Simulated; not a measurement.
A series of calculations on P

**1. Relaxation**

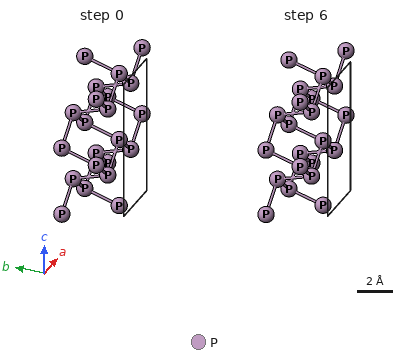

The structure of a crystal of P (set up in Pmna) before (left) and after (right) a relaxation, at one scale.

The picture is a ball-and-stick view of the 1 × 2 repeat of the cell, outlined in the plane, without the vacuum, seen from a free direction.

Case: biaxial strain in the a-b plane of +4.5 %; c and atoms relaxed.

The calculation used an electronic-structure code, DFT PBEsol, scalar-relativistic, plane waves, PAW. Set-up: plane-wave cutoff 420 eV; k-point mesh 8 × 1 × 6; occupations gaussian; smearing width 0.02 eV; no spin polarisation; cell relaxed at fixed a, b, gamma; force threshold 0.008 eV/Å; at most 40 steps.

What changed between the two?

The energy falls by 4.4 meV per atom in 5 accepted moves (6 points after the start). The largest force component goes from 0.28 to under 0.0001 eV/Å. The SCF was repeated once at an unchanged geometry on a basis and grid sized afresh for the cell, which shifted the energy by 0.1 meV per atom at most. The largest moves relative to the structure's centre, 0.017 Å, are those of P atoms. In the plane the drawn cell goes a 3.432 → 3.432 Å (0.0 %), c 8.634 → 8.418 Å (−2.5 %). Near-neighbour distances that change, for instance: P–P 2.261 → 2.226 Å, P–P 2.265 → 2.255 Å. The space group stays Pmna (No. 53). Cost: 74 s on 1 thread of Arm Neoverse V2 (shared host), peak memory 0.6 GiB.

Limits of the set-up: without a dispersion correction the spacing of layers or molecules that only dispersion holds together is unreliable.

**2. Relaxation**

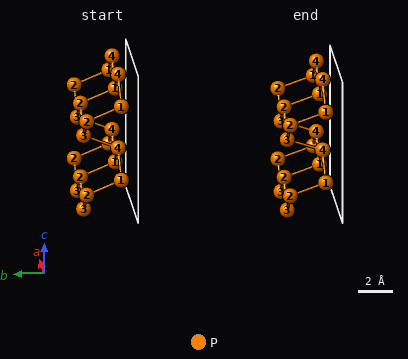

The structure of a crystal of P (set up in Pmna) before (left) and after (right) a relaxation, at one scale.

The picture is a ball-and-stick view of the 2 × 2 repeat of the cell, outlined in the plane, without the vacuum, seen from a free direction.

Theory: DFT PBEsol, scalar-relativistic, plane waves, PAW.

The input:
```yaml
crystal:
  lattice:
    - [3.28372772, 0.0, 0.0]
    - [0.0, 34.85703099, 0.0]
    - [0.0, 0.0, 4.63208471]
  atoms:
    - { symbol: P, position: [0.0, 0.97026143, 0.59215072] }
    - { symbol: P, position: [0.0, 0.02973857, 0.40784928] }
    - { symbol: P, position: [0.5, 0.02973857, 0.09215072] }
    - { symbol: P, position: [0.5, 0.97026143, 0.90784928] }
basis:
  ecutwfc: 420
kpoints:
  mp_grid: { grid: [8, 1, 6] }
hamiltonian:
  xc: pbesol
scf:
  occupations: { method: gaussian, width: 0.02 }
output:
  forces: true
  stress: true
  eigenvalues: true
relax:
  adjacent_minimum: "off"
  f_tol: 0.005
  max_steps: 80
  cell: { stress_tol: 0.05 }
```

Launched with:
```bash
dft run input.yaml --threads 1 --pin off --max-ram 2560MiB --backend cpu --events-out ev --progress --plain --runs-dir out
```

What changed between the two?

The largest moves relative to the structure's centre, 0.047 Å, are those of P1, P2, P3 and P4. P2 goes at 64° to the normal (+b side). In the plane the drawn cell goes a 6.567 → 6.569 Å (0.0 %), c 9.264 → 8.874 Å (−4.2 %). Among the contacts that change: P1–P4 2.199 → 2.214 Å, P1–P2 2.242 → 2.238 Å. The space group stays Pmna (No. 53). Over 4 accepted moves (6 points after the start) the energy falls by 6.8 meV per atom. The largest force component goes from 0.26 to 0.0038 eV/Å. The line search rejected the trial step at point 3 of the run, counted from 0. At 1 point the geometry stayed and the basis and grid were re-selected for the new cell (energy shift of 0.1 meV per atom at most each time). The run took 63 s on 1 thread of Arm Neoverse V2, on a shared host, peak memory 0.59 GiB.

Limits of the set-up: without a dispersion correction the spacing of layers or molecules that only dispersion holds together is unreliable.

**3. Series**

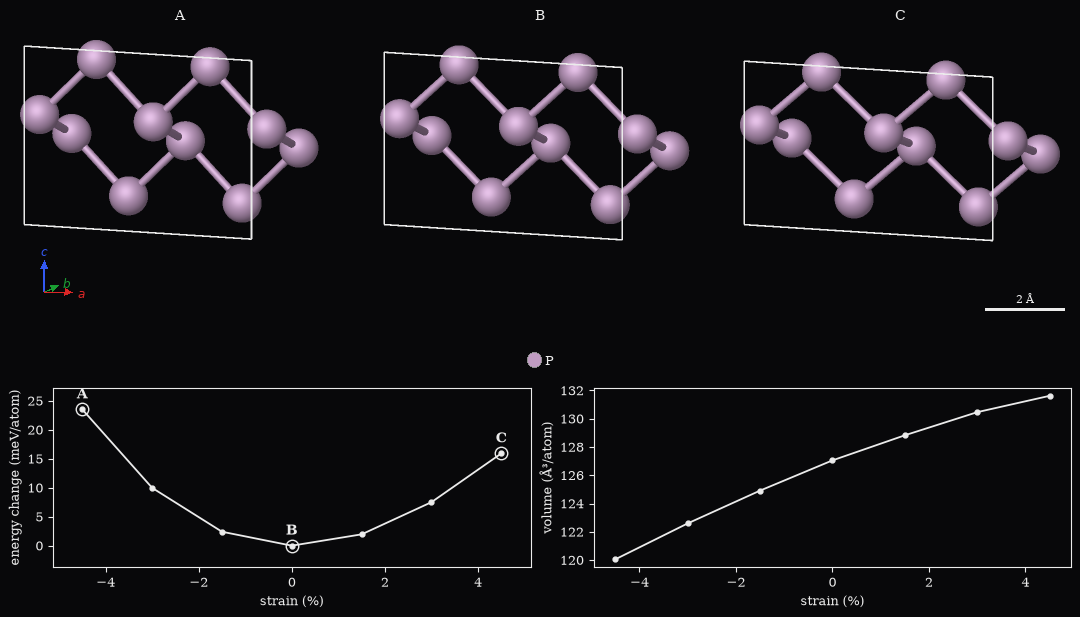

Members of a series of calculations on crystalline P (set up in Pmna), marked on the first curve. Style: ball-and-stick. Shown: the 2 × 1 repeat of the cell, outlined in the plane, without the vacuum, slightly off an axis.

Theory: DFT PBEsol, scalar-relativistic, plane waves, PAW. (plane-wave cutoff 420 eV; k-point mesh 8 × 1 × 6; occupations gaussian; smearing width 0.02 eV; no spin polarisation)

**Describe the series.**

Biaxial strain in the a–b plane, c and atoms relaxed. A (strain −4.5 %): energy change 23.5 meV/atom, volume 120.05 Å³ per atom. B (strain 0.0 %): energy change 0.0 meV/atom, volume 127.05 Å³ per atom. C (strain 4.5 %): energy change 15.9 meV/atom, volume 131.62 Å³ per atom. The rest compares A with C. In the plane the drawn cell goes a 6.273 → 6.864 Å (+9.4 %), c 4.597 → 4.209 Å (−8.4 %). Near-neighbour distances before and after: P–P 2.179 → 2.255 Å, P–P 2.246 → 2.226 Å.

Limits of the set-up: without a dispersion correction the spacing of layers or molecules that only dispersion holds together is unreliable.
